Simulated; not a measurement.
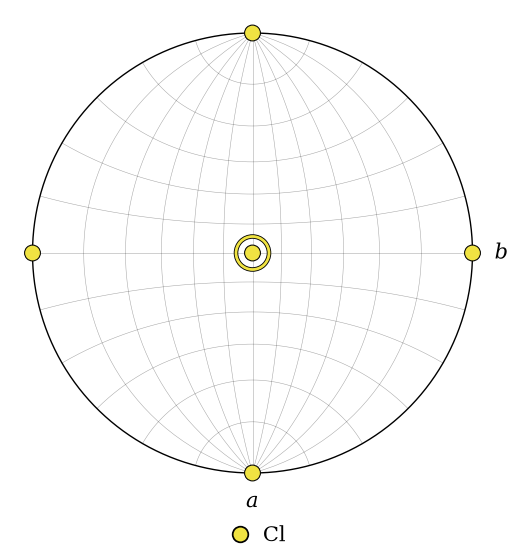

For Cs₂InAgCl₆, coordinates from a relaxation in a fixed cell with DFT PBE, scalar-relativistic, plane waves, PAW: directions from one indium atom at (0, 0, 0) to its bonded neighbours, in stereographic projection down c (filled: above the plane of the page or in it, open: below). Symmetry computed with spglib at a tolerance of 0.002 Å; standard conventional cell.

Neighbours are counted up to 2.98 Å for Cl; other elements are left out.

```
CELL_PARAMETERS angstrom
11.00774 0.00000 0.00000
0.00000 11.00774 0.00000
0.00000 0.00000 11.00774
ATOMIC_POSITIONS crystal
Cs 0.25000 0.75000 0.75000
Cs 0.25000 0.25000 0.75000
In 0.00000 0.00000 0.00000
Ag 0.50000 0.00000 0.00000
Cl 0.23655 0.00000 0.00000
Cl 0.50000 0.73655 0.00000
Cl 0.76345 0.00000 0.00000
Cl 0.50000 0.26345 0.00000
Cl 0.50000 0.00000 0.73655
Cl 0.00000 0.00000 0.76345
Cs 0.25000 0.25000 0.25000
Cs 0.25000 0.75000 0.25000
In 0.00000 0.50000 0.50000
Ag 0.50000 0.50000 0.50000
Cl 0.23655 0.50000 0.50000
Cl 0.50000 0.23655 0.50000
Cl 0.76345 0.50000 0.50000
Cl 0.50000 0.76345 0.50000
Cl 0.50000 0.50000 0.23655
Cl 0.00000 0.50000 0.26345
Cs 0.75000 0.75000 0.25000
Cs 0.75000 0.25000 0.25000
In 0.50000 0.00000 0.50000
Ag 0.00000 0.00000 0.50000
Cl 0.73655 0.00000 0.50000
Cl 0.00000 0.73655 0.50000
Cl 0.26345 0.00000 0.50000
Cl 0.00000 0.26345 0.50000
Cl 0.00000 0.00000 0.23655
Cl 0.50000 0.00000 0.26345
Cs 0.75000 0.25000 0.75000
Cs 0.75000 0.75000 0.75000
In 0.50000 0.50000 0.00000
Ag 0.00000 0.50000 0.00000
Cl 0.73655 0.50000 0.00000
Cl 0.00000 0.23655 0.00000
Cl 0.26345 0.50000 0.00000
Cl 0.00000 0.76345 0.00000
Cl 0.00000 0.50000 0.73655
Cl 0.50000 0.50000 0.76345
```

How many neighbours are there, and at what angles?

6: 6 Cl at 2.60 Å. Angles between bonds: 90° (12×), 180° (3×).

What is the site's symmetry in the crystal?

Point group m-3m (Oh), order 48: three fourfold axes, four threefold axes, six twofold axes, nine mirror planes, an inversion centre. In Fm-3m (No. 225) this is Wyckoff position 4a.

Cost: the PBE relaxation behind this (10 atoms in its input) took 54 s of wall time on 2 threads (processor not recorded). The command was `dft run input.yaml --threads 2 --pin off --max-ram 5120MiB --backend cpu --events-out ev --progress --plain --runs-dir out`. The program was a development build.
